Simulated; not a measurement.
## Au: single-point calculation (part 2 of 2)

Au (slab, 15 atoms in the cell); DFT PBE, scalar-relativistic, plane waves, PAW, no spin polarisation; cutoff 420 eV, 8×4×1 k-mesh, Gaussian smearing of 0.1 eV. The structure derives from an entry of the Crystallography Open Database. It belongs to a series of runs on one base structure; here: the film alone at its places in the stack.

**Output, continued**
```
  k-point 2: bands = ["-104.3641", "-104.3521", "-104.3495", "-104.3455", "-104.3439", "-104.3419", "-104.3171", "-104.3082", "-104.3053", "-103.8959", "-103.8747", "-103.8714", "-103.8362", "-103.8317", "-103.6177", "-55.9122", "-55.9074", "-55.8939", "-55.8566", "-55.8399", "-55.8186", "-55.8099", "-55.8066", "-55.8001", "-55.7978", "-55.7975", "-55.7961", "-55.7865", "-55.7843", "-55.7805", "-55.7732", "-55.7718", "-55.7694", "-55.7594", "-55.7585", "-55.7556", "-55.7443", "-55.7386", "-55.7359", "-55.7280",
      "-55.7150", "-55.7144", "-55.4923", "-55.4275", "-55.3804", "-55.3686", "-55.3550", "-55.3259", "-55.3237", "-55.3201", "-55.2767", "-55.2754", "-55.2700", "-55.2693", "-55.2601", "-55.2347", "-55.2254", "-55.1485", "-55.0540", "-55.0270", "-7.1624", "-7.0857", "-5.7663", "-5.6990", "-5.4182", "-5.2116", "-5.1882", "-5.0137", "-5.0006", "-4.9633", "-4.7302", "-4.6725", "-4.6061", "-4.5946", "-4.5135", "-4.4859", "-4.2577", "-4.2243", "-4.2068", "-4.1904",
      "-4.1074", "-4.0732", "-4.0128", "-3.9391", "-3.8517", "-3.7722", "-3.6997", "-3.6848", "-3.6825", "-3.6030", "-3.5421", "-3.5198", "-3.4217", "-3.3899", "-3.3119", "-3.1024", "-3.0718", "-3.0274", "-2.9905", "-2.9792", "-2.7836", "-2.6860", "-2.6806", "-2.4347", "-2.3874", "-2.3657", "-2.3456", "-2.2493", "-2.2347", "-2.1092", "-2.0692", "-2.0516", "-1.9368", "-1.8988", "-1.7640", "-1.7258", "-1.6888", "-1.6677", "-1.6575", "-1.5693",
      "-1.5380", "-1.5247", "-1.5082", "-1.4980", "-1.4459", "-1.4020", "-1.3990", "-1.3039", "-1.2928", "-1.2783", "-1.2222", "-1.1098", "-1.0955", "-1.0945", "-0.9849", "-0.8757", "-0.7206", "-0.7158", "-0.5871", "-0.2740", "-0.2176", "1.4401", "1.5553", "1.8829", "1.9618", "1.9807", "2.1921", "2.8990", "4.4244", "4.5889", "4.6493", "4.7066", "4.9162", "5.6850", "5.9827", "6.0111", "6.0403", "6.0422", "6.4510", "6.4512",
      "6.6682", "6.6998", "6.8272", "6.8390", "7.0658", "7.0710", "7.7151", "7.7218", "7.9667", "8.0706", "8.0783"]
  k-point 17: bands = ["-104.3638", "-104.3516", "-104.3492", "-104.3453", "-104.3448", "-104.3420", "-104.3165", "-104.3089", "-104.3054", "-103.8960", "-103.8747", "-103.8714", "-103.8362", "-103.8317", "-103.6177", "-55.9196", "-55.9157", "-55.8975", "-55.8445", "-55.8386", "-55.8309", "-55.8273", "-55.8248", "-55.8044", "-55.8022", "-55.7936", "-55.7911", "-55.7827", "-55.7754", "-55.7738", "-55.7728", "-55.7672", "-55.7607", "-55.7598", "-55.7584", "-55.7582", "-55.7495", "-55.7427", "-55.7355", "-55.7162",
      "-55.7144", "-55.7121", "-55.4871", "-55.4258", "-55.3803", "-55.3688", "-55.3556", "-55.3279", "-55.3209", "-55.3201", "-55.2776", "-55.2732", "-55.2692", "-55.2671", "-55.2616", "-55.2335", "-55.2255", "-55.1484", "-55.0542", "-55.0269", "-5.5178", "-5.4536", "-5.3753", "-5.3751", "-5.3258", "-5.2914", "-5.2090", "-5.1619", "-4.8515", "-4.7717", "-4.6884", "-4.4951", "-4.4739", "-4.3762", "-4.3126", "-4.2215", "-4.1362", "-4.1249", "-4.1232", "-3.9946",
      "-3.9637", "-3.7068", "-3.6875", "-3.6148", "-3.6065", "-3.5873", "-3.5724", "-3.5334", "-3.5275", "-3.4973", "-3.3418", "-3.3310", "-3.2902", "-3.2746", "-3.2309", "-3.1352", "-3.0945", "-3.0832", "-3.0488", "-3.0289", "-2.9584", "-2.8749", "-2.7827", "-2.7698", "-2.7494", "-2.7143", "-2.5374", "-2.4846", "-2.3980", "-2.2534", "-2.2284", "-2.2136", "-2.1286", "-2.1121", "-2.1069", "-2.0541", "-1.9941", "-1.9924", "-1.9733", "-1.9444",
      "-1.9179", "-1.8720", "-1.7830", "-1.5111", "-1.4640", "-1.4526", "-1.4454", "-1.4393", "-1.2283", "-1.1899", "-0.9466", "-0.9336", "-0.8332", "-0.7787", "-0.7786", "-0.7516", "-0.6444", "-0.6429", "-0.6403", "-0.0796", "-0.0698", "0.5852", "0.6237", "1.5585", "1.6984", "1.7170", "1.7841", "2.6667", "2.6724", "3.6546", "3.6884", "3.8709", "4.2141", "4.3594", "4.4703", "4.6797", "5.1049", "5.1360", "6.2056", "6.2118",
      "6.3468", "6.9057", "7.0452", "7.6614", "7.6791", "8.0676", "8.2515", "8.2625", "8.3509", "8.3783", "8.4402"]
```

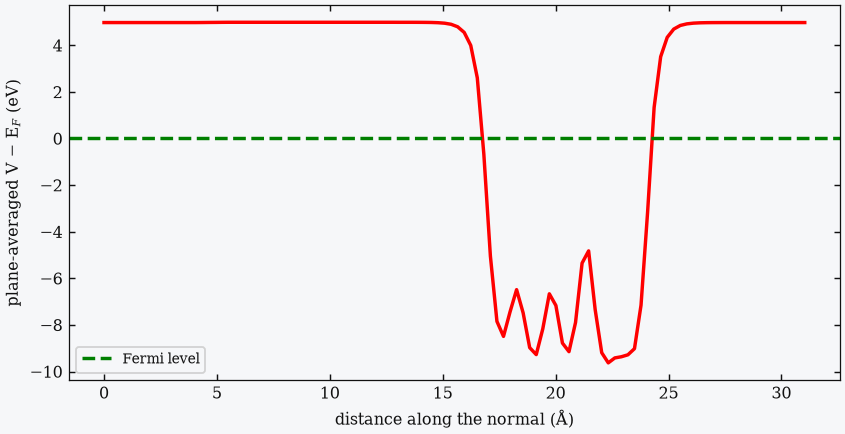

*Plane average of the electrostatic potential energy of an electron across the cell, from the Fermi level.*

The vacuum level lies 4.98 eV above the Fermi level.

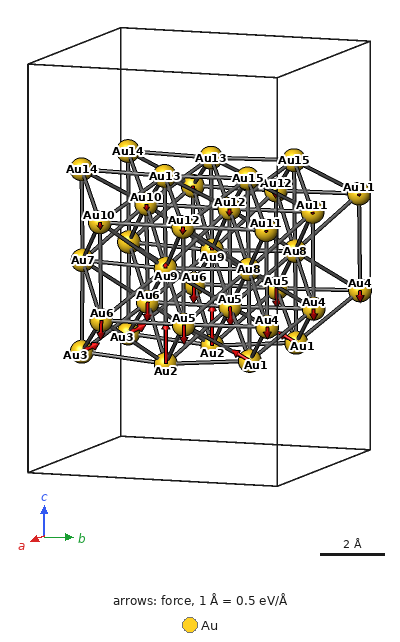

*Forces on the atoms as red arrows (ball-and-stick view of the 2 × 1 repeat of the cell, with the vacuum cut short, seen slightly off an axis; atoms are numbered from 1 in the order of the input); the smallest are left out.*

The largest act on Au2 (0.69 eV/Å); Au1, Au3 (0.35 eV/Å); Au5, Au6 (0.33 eV/Å); Au4 (0.21 eV/Å). The geometry is not a stationary point of this energy.

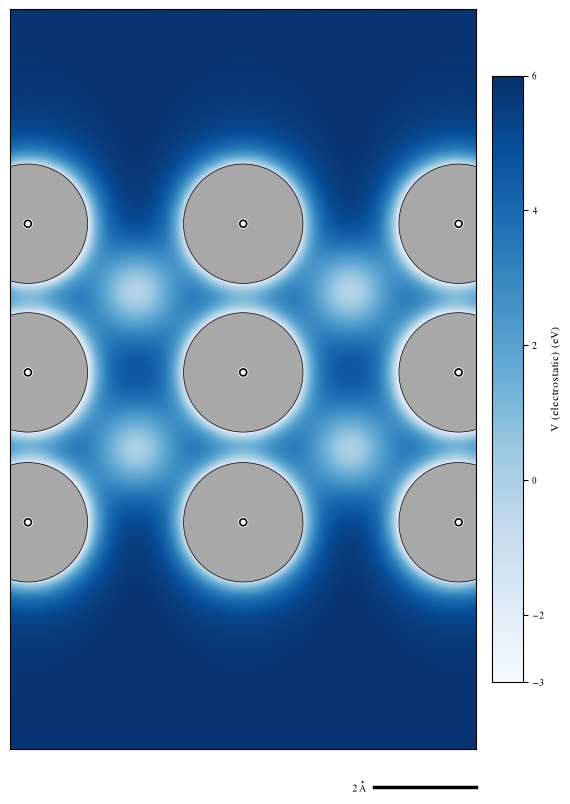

*Electrostatic potential energy of an electron on the (010) plane of the calculation cell, a cut from vacuum to vacuum. Circles mark the nuclei in the plane (Au). Grey discs, where drawn, cover atomic cores.*

Atoms in the plane: Au. The plotted fields are those of the smooth pseudo-waves, so they aren't physical inside the PAW spheres.

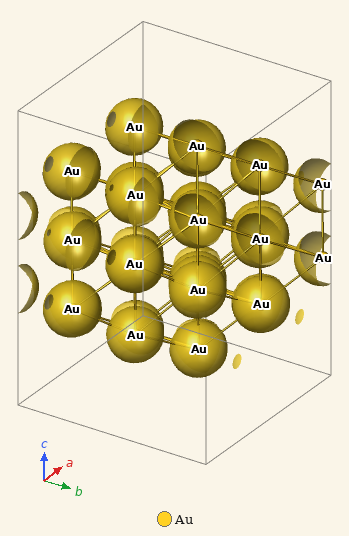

*Isosurface of the valence charge density (pseudo) at 0.6 e/Å³ (yellow), seen at an oblique angle. Sticks mark near contacts.*

At this value the density breaks into separate islands; it holds about 80 % of the electrons treated as valence (semicore included). It is pinched off along the Au–Au (2.75 Å), Au–Au (2.81 Å), Au–Au (2.85 Å) and Au–Au (2.90 Å) contacts. On the grid the lowest density along these lines, outside the cores, is 0.36 e/Å³ (Au–Au, 2.75 Å), 0.32 e/Å³ (Au–Au, 2.81 Å), 0.3 e/Å³ (Au–Au, 2.85 Å) and 0.28 e/Å³ (Au–Au, 2.90 Å).

This output came from the following input.

**Input file**
```yaml
crystal:
  lattice:
    - [4.2144047902, 0.0, 0.0]
    - [0.0, 8.4288095804, 0.0]
    - [0.0, 0.0, 31.3236793731]
  atoms:
    - { symbol: Au, position: [0.4963041507, 0.7955212405, 0.5635293066] }
    - { symbol: Au, position: [0.4962934484, 0.4586564304, 0.5559339456] }
    - { symbol: Au, position: [0.4962767817, 0.1218536134, 0.5636005772] }
    - { symbol: Au, position: [0.9962915453, 0.9585379568, 0.6098971392] }
    - { symbol: Au, position: [0.9963052388, 0.6238304116, 0.6074977838] }
    - { symbol: Au, position: [0.9962830924, 0.2934508812, 0.6075052261] }
    - { symbol: Au, position: [0.496249943, 0.1250526156, 0.6571829006] }
    - { symbol: Au, position: [0.4962808467, 0.7907617631, 0.6571429407] }
    - { symbol: Au, position: [0.4962746862, 0.4580077429, 0.6534179692] }
    - { symbol: Au, position: [0.9962012454, 0.2875618672, 0.7075117247] }
    - { symbol: Au, position: [0.9962267908, 0.9544441064, 0.7087068302] }
    - { symbol: Au, position: [0.9962212596, 0.621278216, 0.7074309743] }
    - { symbol: Au, position: [0.4961987584, 0.4538850251, 0.7479280043] }
    - { symbol: Au, position: [0.4962087819, 0.1211108252, 0.7500809481] }
    - { symbol: Au, position: [0.4962239004, 0.7865999174, 0.7499986501] }
basis:
  ecutwfc: 420
kpoints:
  mp_grid: { grid: [8, 4, 1] }
hamiltonian:
  xc: pbe
scf:
  occupations: { method: gaussian, width: 0.1 }
output:
  forces: true
  stress: true
  eigenvalues: true
  write_density: true
  write_potential: true
  elf: true
  volumetric_format: npy
efield:
  axis: 3
  dipole_correction: true
  ramp_width: 0.04
```

Run as:
```bash
dft run input.yaml --threads 8 --pin off --max-ram 20480MiB --backend cpu --events-out ev --progress --plain --runs-dir out
```

**Key numbers**

- outcome: converged
- electrons treated: 285
- free energy: −197235.8584 eV
- work function, top face: 4.98 eV
- work function, bottom face: 4.99 eV
- Fermi energy: 0.847 eV
- gap on the k-point mesh: none (metallic)
- work function (upper face): 4.98 eV
- largest force (length of the vector): 0.685 eV/Å
- hardware: 8 threads of Arm Neoverse V2, 24 GiB of memory available, shared host
- wall time: 77 s (CPU time 9.8 min)
- peak memory: 7 GiB

Spin–orbit coupling is left out, which matters for Au.
